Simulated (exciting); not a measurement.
## Energy of Mg along an even scaling of the cell

System: Mg (1 atom in the cell).
Method: Kohn-Sham DFT of a periodic cell, PBEsol, all-electron LAPW+lo, shipped species files, no spin polarisation (exciting sodium).

The 7 runs differ only in the geometry, by an even scaling of the cell at fixed fractional positions. The structure derives from a Materials Project entry.

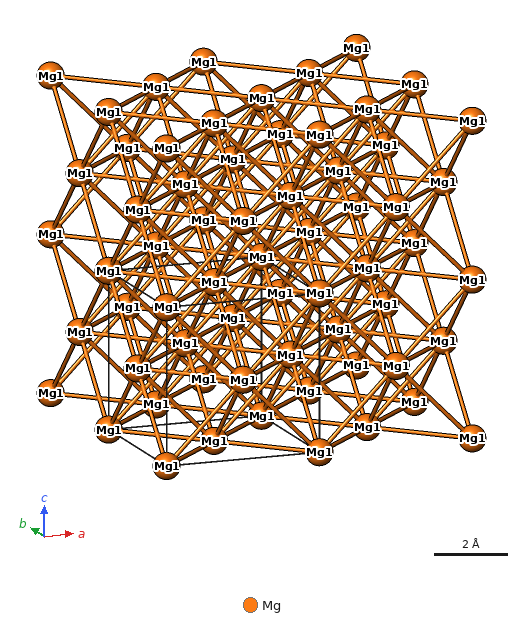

Figure 1. The structure of run 4 (ball-and-stick view of the cell 4 times as large as that of the calculation, set on its symmetry axes, repeated 2 × 2 × 2, seen slightly off an axis; atoms are numbered from 1 in the order of the input).

## Input of run 4
```
<input>
  <title>Mg</title>
  <structure speciespath="./" tshift="false">
    <crystal scale="1">
      <basevect>0.000000000000 4.241029193548 4.241029193548</basevect>
      <basevect>4.241029193548 0.000000000000 4.241029193548</basevect>
      <basevect>4.241029193548 4.241029193548 0.000000000000</basevect>
    </crystal>
    <species speciesfile="Mg.xml" rmt="2">
      <atom coord="0.000000000000 0.000000000000 0.000000000000"/>
    </species>
  </structure>
  <groundstate do="fromscratch" ngridk="10 10 10" rgkmax="7.5" gmaxvr="14" lmaxapw="10" lmaxmat="10" lmaxvr="8" xctype="GGA_PBE_SOL" stype="Fermi Dirac" swidth="0.00183747" nempty="8" ValenceRelativity="iora*" epsengy="1e-05" epspot="1e-05" maxscl="60" tforce="true" outputlevel="normal"/>
</input>
```

Command:
```bash
OMP_NUM_THREADS=1 exciting_smp
```

Run 6 has the same physical settings and fractional positions; its lattice vectors (Å) are:
```
   0.000000    2.273789    2.273789
   2.273789    0.000000    2.273789
   2.273789    2.273789    0.000000
```

## Results, with one run withheld

| run | volume per atom (Å³) | free energy per atom, from the lowest run given (meV) |
| --- | --- | --- |
| 1 | 21.251 | 10.86 |
| 2 | 21.703 | 4.90 |
| 3 | 22.155 | 1.09 |
| 4 | 22.607 | 0.00 |
| 5 | 23.059 | 0.66 |
| 6 | 23.512 | ? |
| 7 | 23.964 | 7.62 |

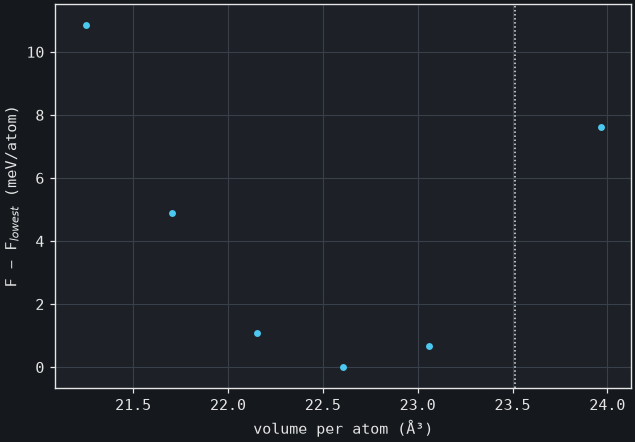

Figure 2. Free energy per atom of the runs given; the dotted line marks run 6.

Estimate the energy of run 6 from the others.

A cubic polynomial in V^(−2/3) (the Birch–Murnaghan form), fitted to the 6 runs given, misses them by at most 0.14 meV per atom. With x = V^(−2/3) − 0.12574 Å⁻², it reads F = 0.18047 + 636.33 x + 3.6826e+05 x² − 1.9516e+05 x³ (meV per atom). At run 6 it gives 3.30 meV per atom, and the run itself gives 3.36. The fit has its minimum at 22.661 Å³ per atom, where V d²F/dV² gives 36.1 GPa: the bulk modulus at this level, since symmetry fixes the shape and the positions.

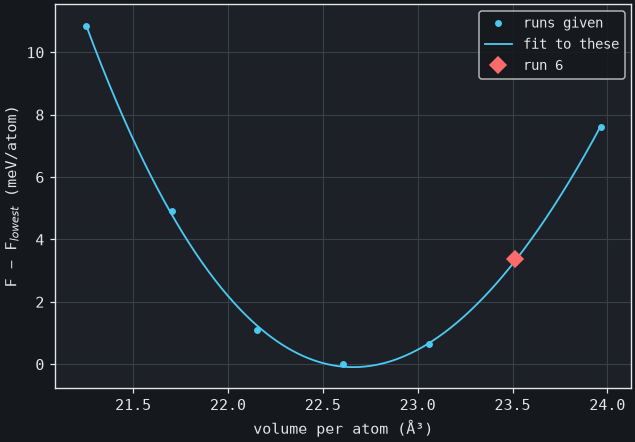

Figure 3. The fit and the withheld run.

## Some lines of the output (run 6)
```
[...]
 DOS at Fermi energy (states/Ha/cell)       :        13.13561625
 Absolute change in total energy   (target) :  0.399779E-04  ( 0.100000E-04)
 Total energy                               :      -199.90204829
 DOS at Fermi energy (states/Ha/cell)       :        13.13561195
 Absolute change in total energy   (target) :  0.187302E-04  ( 0.100000E-04)
 Total energy                               :      -199.90204121
 DOS at Fermi energy (states/Ha/cell)       :        13.13561352
 Absolute change in total energy   (target) :  0.707902E-05  ( 0.100000E-04)
 Total energy                               :      -199.90204226
 Fermi energy                               :         0.12562794
 DOS at Fermi energy (states/Ha/cell)       :        13.13561334
 Absolute change in total energy   (target) :  0.104668E-05  ( 0.100000E-04)
 Total energy                               :      -199.90204215
 DOS at Fermi energy (states/Ha/cell)       :        13.13561335
```

Wall-clock times: PBEsol equation of state (6 runs), 15 to 19 s each; PBEsol single point, 19 s. They ran on one thread of Arm Neoverse V2. This isn't a like-for-like benchmark. The hosts were shared, so the times are rough.
